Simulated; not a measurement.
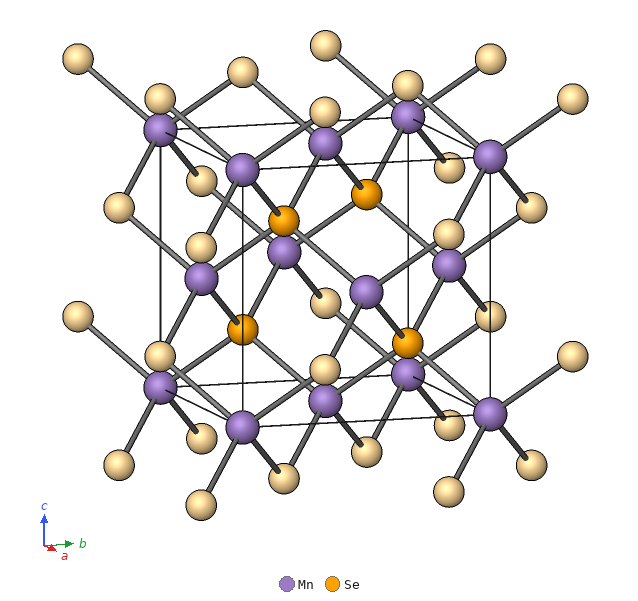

The structure above is drawn in ball-and-stick style and viewed slightly off an axis. The conventional unit cell is drawn as a box. Bonds that leave the box are completed with the atoms at their other ends, in fainter colours. Cell: a = 5.82 Å, b = 5.82 Å, c = 5.82 Å, α = 90.00°, β = 90.00°, γ = 90.00°.

It derives from a structure as deposited in the Crystallography Open Database. Earlier steps of the study, as a rule a relaxation of our own, may have changed the cell and positions, so they can lie some per cent off the listed ones. It went into a calculation with the program.

In words:

The solid is MnSe. The atoms follow space group F-43m (No. 216); the Bravais lattice is face-centred cubic. This arrangement goes by the name zinc blende (sphalerite type). In the cell are 4 Mn, 4 Se, which makes 4 formula units. The neighbours of Mn are four Se in a tetrahedral arrangement at about 2.5 Å. Se is linked to four Mn in a tetrahedral arrangement at about 2.5 Å. The bonds build a three-dimensional framework.

Method: DFT LDA, scalar-relativistic, plane waves, PAW; E_cut = 420 eV, k-points about 0.19 Å⁻¹ apart, Gaussian smearing of 0.05 eV, collinear spins.

Which atoms carry magnetic moments in this run, and how do they order?

The state reached is antiferromagnetic. Sizes: Mn 4.0 μB; net moment 0.0 μB in the run's cell of 4 atoms.

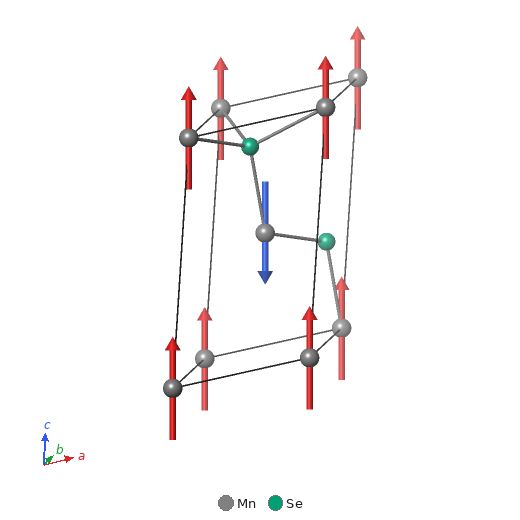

Site moments above 0.25 μB as arrows, small induced ones on non-metal atoms left out (red along the largest or up, blue against, purple across). The run's cell of 4 atoms is drawn in a reduced setting, so axes and origin can differ from the first picture.

Is it conducting or gapped at this level?

A semiconductor at this level, with a gap of 0.52 eV on the k-mesh.

Are forces and stress small enough to call this relaxed?

No. The largest force is 0.30 eV/Å. The pressure is -5.1 GPa, so the cell would contract.

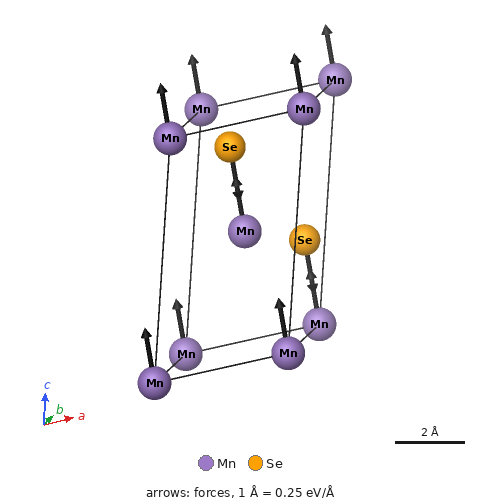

The forces as arrows. The run's cell of 4 atoms is drawn in a reduced setting, so axes and origin can differ from the first picture.

A run of the LDA single point behind this (4 atoms in its input) took 7.7 s of wall time on 4 threads of AMD EPYC 7R43 (Zen 3), with a peak memory of 0.67 GiB. The command was `dft run input.yaml --threads 4 --pin off --max-ram 9216MiB --backend cpu --events-out ev --progress --plain --runs-dir out`. The host was shared, so the time is rough. The program was a development build.
